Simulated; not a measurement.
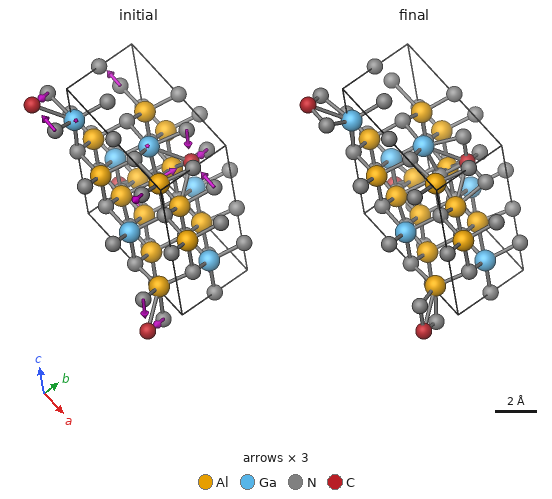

The structure of a defect cell of composition Al$_{12}$Ga$_{4}$CN$_{16}$ (cell charge +3) before (left) and after (right) a relaxation, at one scale. The purple arrows give the displacements, magnified 3 times.

The picture is a ball-and-stick view of the cell of the calculation (origin shifted), seen slightly off an axis.

Case: C interstitial, charge +3, atoms relaxed at the host's cell.

All numbers below come from DFT PBE, scalar-relativistic, plane waves, PAW. (plane-wave cutoff 420 eV; k-point mesh 2 × 2 × 2; occupations gaussian; smearing width 0.01 eV; mesh shifted by (0.5, 0.5, 0.5); collinear spin; atoms relaxed in a fixed cell; force threshold 0.025 eV/Å; at most 45 steps)

Summarise the run.

After 9 geometry steps the energy has fallen by 1.398 eV per cell of the calculation. Largest force component: 1.4 eV/Å at the start, 0.02 eV/Å at the end. The largest moves, 0.40 Å, are those of N atoms. By element the largest moves are N 0.40 Å, Ga 0.08 Å, Al 0.05 Å. C stays in place. The cell doesn't change. Among the contacts that change: Al–N 1.962 → 2.412 Å, C–N 1.939 → 1.542 Å, C–Ga 2.358 → 2.437 Å, Al–N 1.972 → 1.930 Å. Bond angles that change, for instance: N–Ga–N 103.2° → 78.2°, N–Al–N 105.5° → 80.9°, Al–N–Al 108.2° → 95.6°. The run took 2.9 min on 4 threads of Arm Neoverse V1, with other jobs on the host, peak memory 1.2 GiB.

Limits of the set-up: the periodic images lie only 7.7 Å apart, so the values are limited by the cell's size; the cell is charged, on a uniform background, and energies carry no finite-size correction.
